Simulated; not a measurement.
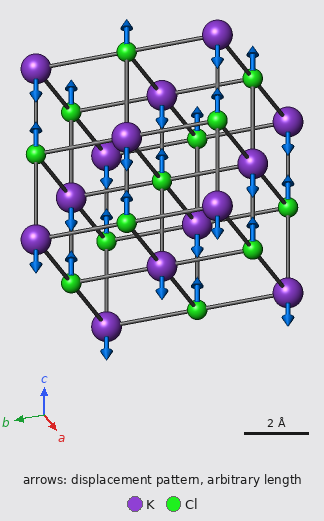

The lowest optical mode of a crystal of KCl relaxed at 1 GPa, space group Fm-3m (No. 225), at the zone centre. The blue arrows give the relative displacements of the atoms. The picture is a ball-and-stick view of the conventional cell (4 times the calculation's cell), seen from a free direction. Lengths and directions refer to the drawn axes.

These are results of DFT PBEsol, scalar-relativistic, plane waves, PAW, not measurements.

Input
```yaml
crystal:
  lattice:
    - [0.0, 3.0722485643, 3.0722485643]
    - [3.0722485643, 0.0, 3.0722485643]
    - [3.0722485643, 3.0722485643, 0.0]
  atoms:
    - { symbol: K, position: [0.0, 0.0, 0.0] }
    - { symbol: Cl, position: [0.5, 0.5, 0.5] }
basis:
  ecutwfc: 420
kpoints:
  mp_grid: { grid: [6, 6, 6] }
hamiltonian:
  xc: pbesol
scf:
  occupations: { method: fixed }
output:
  eigenvalues: true
phonons:
  method: dfpt
  dielectric: true
  rigid_motions: translations
  eigenvectors: true
```

Launched with:
```bash
dft run input.yaml --threads 1 --pin off --max-ram 1228MiB --backend cpu --events-out ev --progress --plain --runs-dir out
```

Frequencies are those without the non-analytic (LO–TO) term.

> Is the structure stable against all modes at this point?

Yes: this softest mode has a real frequency, and so have all others here. That speaks for this wave vector alone: the rest of the zone isn't judged here. This is the T₁u mode (triply degenerate; one member of the set is drawn) at 19.2 meV, the only optical level, infrared-active by symmetry. The Cl sublattice moves against the K sublattice, along c; it stretches short Cl–K bonds (3.07 Å); the kinetic energy is shared as Cl 52 %, K 48 %. Its infrared intensity is 4.6 (D/Å)²/amu for the set. The value is the transverse one; the longitudinal partner lies at 218 cm⁻¹.

The PBEsol phonon run behind this took 16 s of wall time on one thread of Arm Neoverse N1, with a peak memory of 0.4 GiB. The host was shared, so the time is rough. The program was a development build.
